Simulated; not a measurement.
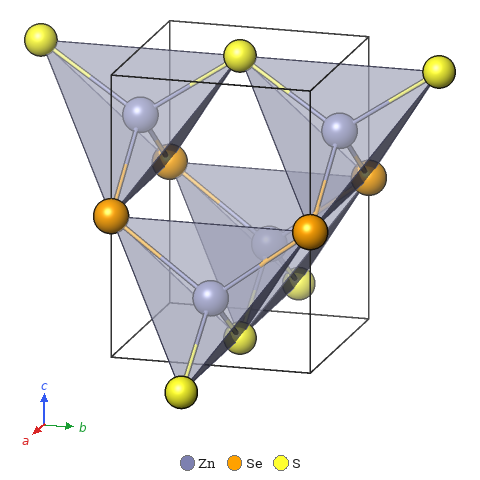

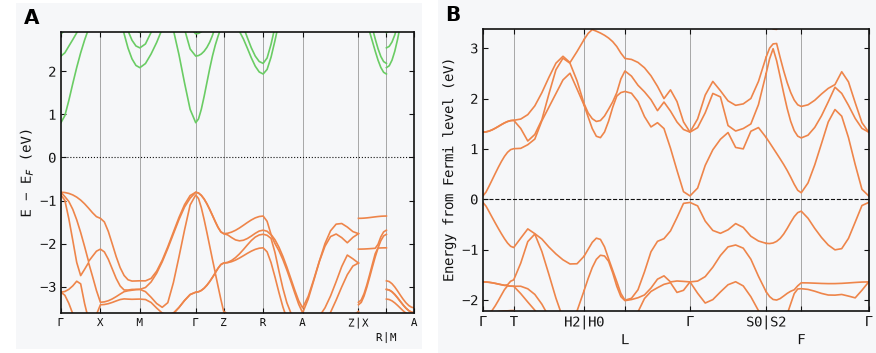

The first picture shows a structure, the second two computed band structures of different materials (energies from the Fermi level, put mid-gap where there is a gap). The structure was calculated with DFT, PBE, plane waves, PAW, no spin polarisation.

Which plot belongs to the structure shown?

Answer. A. The structure is Zn$_{2}$SeS, space group P-4m2, 4 atoms in the cell, and the calculation gives a gap of 1.6 eV. The other plot: B is TlSbSe$_{2}$, space group R-3m (No. 166), 4 atoms in the cell (PBE, gap 0.1 eV).

Run times: of two timed runs behind this (PBE band structure), the shorter took 8.4 s of wall time and the longer 20 s, on 2 threads of Arm Neoverse N1 or Arm Neoverse V2. Shared hosts; development build.
